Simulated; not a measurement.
## Energy of ZrO₂ along a shift of atoms along one path

System: ZrO₂ (6 atoms in the cell).
Method: DFT r2SCAN, scalar-relativistic, plane waves, PAW, no spin polarisation.

The 6 runs differ only in the geometry, by a shift of atoms along one path in a fixed cell. The shift s is measured from run 4: O6 moves along the Cartesian direction (0.00, 0.00, −1.00), and Zr1, Zr2, O3, O4 and O5 with it in fixed proportion. The structure derives from a Materials Project entry.

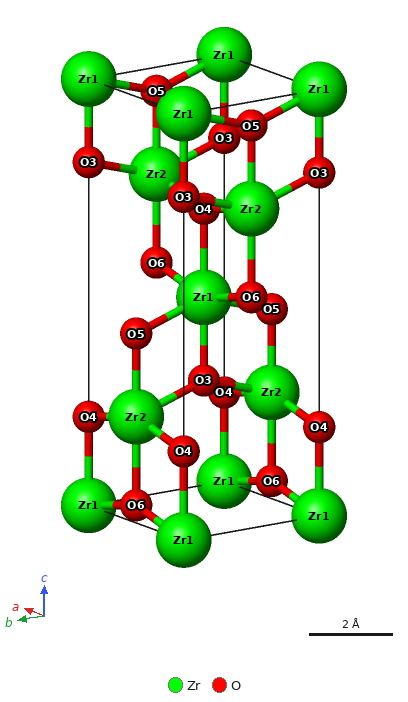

Figure 1. The structure of run 4 (ball-and-stick view of the cell 2 times as large as that of the calculation, set on its symmetry axes, seen at an oblique angle; atoms are numbered from 1 in the order of the input). An atom can appear more than once, as a periodic image.

## Input of run 4
```yaml
crystal:
  lattice:
    - [-2.0066932753, 2.0066932753, 5.3479827082]
    - [2.0066932753, -2.0066932753, 5.3479827082]
    - [2.0066932753, 2.0066932753, -5.3479827082]
  atoms:
    - { symbol: Zr, position: [0.0006662668, 0.0006662668, 0.0] }
    - { symbol: Zr, position: [0.7493337332, 0.2493337332, 0.5] }
    - { symbol: O, position: [0.8056505713, 0.8056505713, 0.0] }
    - { symbol: O, position: [0.2083734083, 0.2083734083, 0.0] }
    - { symbol: O, position: [0.9443494287, 0.4443494287, 0.5] }
    - { symbol: O, position: [0.5416265917, 0.0416265917, 0.5] }
basis:
  ecutwfc: 500
kpoints:
  mp_grid: { grid: [8, 8, 8] }
hamiltonian:
  xc: r2scan
scf:
  occupations: { method: gaussian, width: 0.05 }
output:
  forces: true
  stress: true
  eigenvalues: true
```

Command:
```bash
dft run input.yaml --threads 2 --pin off --max-ram 5120MiB --backend cpu --events-out ev --progress --plain --runs-dir out
```

Lattice vectors (Å) and fractional positions of run 4:
```
  -2.006693    2.006693    5.347983
   2.006693   -2.006693    5.347983
   2.006693    2.006693   -5.347983
Zr  0.000666  0.000666  0.000000
Zr  0.749334  0.249334  0.500000
O   0.805651  0.805651  0.000000
O   0.208373  0.208373 -0.000000
O   0.944349  0.444349  0.500000
O   0.541627  0.041627  0.500000
```

Run 5 differs from it as follows:
```diff
-    - { symbol: Zr, position: [0.0006662668, 0.0006662668, 0.0] }
-    - { symbol: Zr, position: [0.7493337332, 0.2493337332, 0.5] }
-    - { symbol: O, position: [0.8056505713, 0.8056505713, 0.0] }
-    - { symbol: O, position: [0.2083734083, 0.2083734083, 0.0] }
-    - { symbol: O, position: [0.9443494287, 0.4443494287, 0.5] }
-    - { symbol: O, position: [0.5416265917, 0.0416265917, 0.5] }
+    - { symbol: Zr, position: [0.0007995201, 0.0007995201, 0.0] }
+    - { symbol: Zr, position: [0.7492004799, 0.2492004799, 0.5] }
+    - { symbol: O, position: [0.8070529692, 0.8070529692, 0.0] }
+    - { symbol: O, position: [0.2097758062, 0.2097758062, 0.0] }
+    - { symbol: O, position: [0.9429470308, 0.4429470308, 0.5] }
+    - { symbol: O, position: [0.5402241938, 0.0402241938, 0.5] }
```

## Results, with one run withheld

| run | shift s of O6 (Å) | free energy per atom, from the lowest run given (meV) | pressure (GPa) | gap on the mesh (eV) | force along the path (eV/Å) |
| --- | --- | --- | --- | --- | --- |
| 1 | −0.1950 | 68.51 | 1.54 | 4.31 | 6.993 |
| 2 | −0.0600 | 0.00 | 0.05 | 4.49 | −0.866 |
| 3 | −0.0300 | 8.66 | 0.24 | 4.47 | −2.601 |
| 4 | 0.0000 | 26.02 | 0.62 | 4.42 | −4.345 |
| 5 | 0.0150 | ? | ? | ? | ? |
| 6 | 0.0300 | 52.14 | 1.18 | 4.35 | −6.105 |

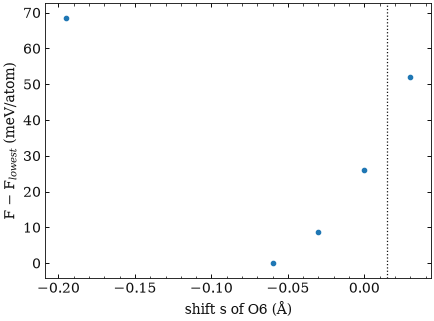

Figure 2. Free energy per atom of the runs given; the dotted line marks run 5.

What should run 5 give?

A cubic polynomial in the coordinate, fitted to the 5 runs given, misses them by at most 0.01 meV per atom. With x = s + 0.0510, it reads F = 1.6832 + 230.26 x + 4838.2 x² + 114.49 x³ (meV per atom). At run 5 it gives 37.99 meV per atom, and the run itself gives 37.98. The slope of the fit gives a force −dF/ds of −5.222 eV/Å along the path (summed over the atoms that move), and the printed forces give −5.222 eV/Å. The fit has its minimum at s = −0.0748 Å. The gap on the mesh lies between 4.31 eV (run 1) and 4.49 eV (run 2); run 5 has 4.39 eV. These are gaps of this functional on this mesh, which can miss the band edges; they aren't the measured gap.

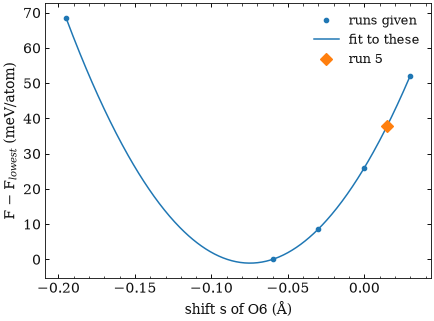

Figure 3. The fit and the withheld run.

## Output, shortened to warnings, some set-up lines, iterations and results (run 5)
```
Basis set: ecut = 500 eV, 2163 PW (Γ), FFT grids on a1+a3, a2+a3, a3, exchange–correlation on 120×120×180 points (64 copies of the dense FFT grid, shifted against one another)
Symmetry: 8 space group operations
k-points: 95 of 512
Initial density: superposition of atomic densities (neutral atoms: chi_scale 0, normalization atom), corrected by the library's trained network
[...]
SCF iter   1: F=—  HF=-10675.851338 eV  |F-HF|=—  |Δ(HF+E_count)|=         —  Δρ=1.31e-2  dr2=1.85e-1  dr2_τ=3.67e-1  ethr=1.77e-3  ⟨swp⟩=5.6  Hψ=11294  notcnv=0
SCF iter   2: F=—  HF=-10675.934372 eV  |F-HF|=—  |Δ(HF+E_count)|=   8.30e-2  Δρ=6.36e-3  dr2=1.47e-2  dr2_τ=7.94e-3  ethr=3.86e-4  ⟨swp⟩=2.0  Hψ=5509  notcnv=0  defer=149
SCF iter   3: F=—  HF=-10675.933264 eV  |F-HF|=—  |Δ(HF+E_count)|=   1.11e-3  Δρ=2.72e-3  dr2=3.82e-3  dr2_τ=4.47e-4  ethr=3.07e-5  ⟨swp⟩=2.5  Hψ=4951  notcnv=0  defer=54
SCF iter   4: F=—  HF=-10675.933071 eV  |F-HF|=—  |Δ(HF+E_count)|=   1.92e-4  Δρ=4.05e-4  dr2=9.64e-5  dr2_τ=1.51e-5  ethr=7.95e-6  ⟨swp⟩=2.0  Hψ=4509  notcnv=0  defer=54
SCF iter   5: F=—  HF=-10675.933106 eV  |F-HF|=—  |Δ(HF+E_count)|=   3.50e-5  Δρ=1.92e-4  dr2=2.90e-5  dr2_τ=3.62e-6  ethr=2.01e-7  ⟨swp⟩=2.0  Hψ=4908  notcnv=0  defer=54
SCF iter   6: F=—  HF=-10675.933102 eV  |F-HF|=—  |Δ(HF+E_count)|=   4.03e-6  Δρ=6.02e-5  dr2=3.28e-6  dr2_τ=2.74e-7  ethr=6.04e-8  ⟨swp⟩=2.0  Hψ=4082  notcnv=0  defer=54
SCF iter   7: F=—  HF=-10675.933103 eV  |F-HF|=—  |Δ(HF+E_count)|=   5.56e-7  Δρ=3.13e-5  dr2=9.04e-7  dr2_τ=5.99e-8  ethr=6.83e-9  ⟨swp⟩=2.0  Hψ=4228  notcnv=0  defer=54
SCF iter   8: F=-10675.933103 eV  HF=-10675.933103 eV  |F-HF|=2.11e-8  |Δ(HF+E_count)|=   7.96e-8  Δρ=6.41e-6  dr2=3.81e-8  dr2_τ=9.59e-10  ethr=2.08e-10  ⟨swp⟩=5.7  Hψ=12047 …
SCF 1 converged in 8 iterations: F = -10675.933103 eV  dr2 = 3.81e-8
SCF converged after 8 iterations
Free energy (F): -10675.933103 eV
Harris-Foulkes:  -10675.933103 eV  (|F-HF|=2.11e-8)
Internal energy: -10675.933103 eV  (E = F + TS)
E sigma→0 (E₀):  -10675.933103 eV
Fermi energy:    8.822787 eV
--- Per-component energies (eV) ---
  E_band       = -368.113441
  E_kinetic    = 1376.075529
  E_local      = -3308.352616  (includes V_loc(G=0)·N_el)
  E_nonlocal   = 339.131150
  E_hartree    = 1164.524993
  E_xc         = -609.187666
  E_vxc        = -851.128502  (∫ρ·V_xc dr)
  E_paw        = -6579.158090  (= ΣΔE_a)
  E_vpaw       = -305.576614  (= ΣTr[D̂ρ^β])
  E_aug_tail   = 0.004184  (compensation charges beyond the density's cutoff)
  E_vtau       = 52.678121  (kinetic-family band-sum trace: ∫τ·v_τ [+ j·A + Jᵃ·Aᵃ] dr)
  E_ewald      = -3058.513342
  E_core_change = -0.457247  (= ΣΔE_core)
  E_smearing   = -0.000000  (= −TS)
  E_closure    = 0.000000  (closes the sum)
  Σ components = -10675.933103   (vs F -10675.933103, Δ=0.00e0)
--- Forces (eV/Å), atoms counted from 1 ---
  atom   1  Zr     0.00000000     0.00000000    -0.65117171
  atom   2  Zr     0.00000000     0.00000000     0.65117171
  atom   3  O      0.00000000     0.00000000    -1.40971836
  atom   4  O      0.00000000     0.00000000    -1.13958462
  atom   5  O      0.00000000     0.00000000     1.40971836
  atom   6  O      0.00000000     0.00000000     1.13958462
  max |Σ_I F_I| component: 2.22e-16 eV/Å
--- Stress (GPa, compression-positive) ---
       -1.823101       0.000000       0.000000
        0.000000       3.399703       0.000000
        0.000000       0.000000       1.053163
  P = ⅓ Tr σ = 0.8766 GPa (8.766 kbar)
```

Run times: 6 timed runs behind this (r2SCAN single point; inputs of 6 atoms) took 14 s of wall time each, on 2 threads of Arm Neoverse V2. The hosts were shared, and the program was a development build.
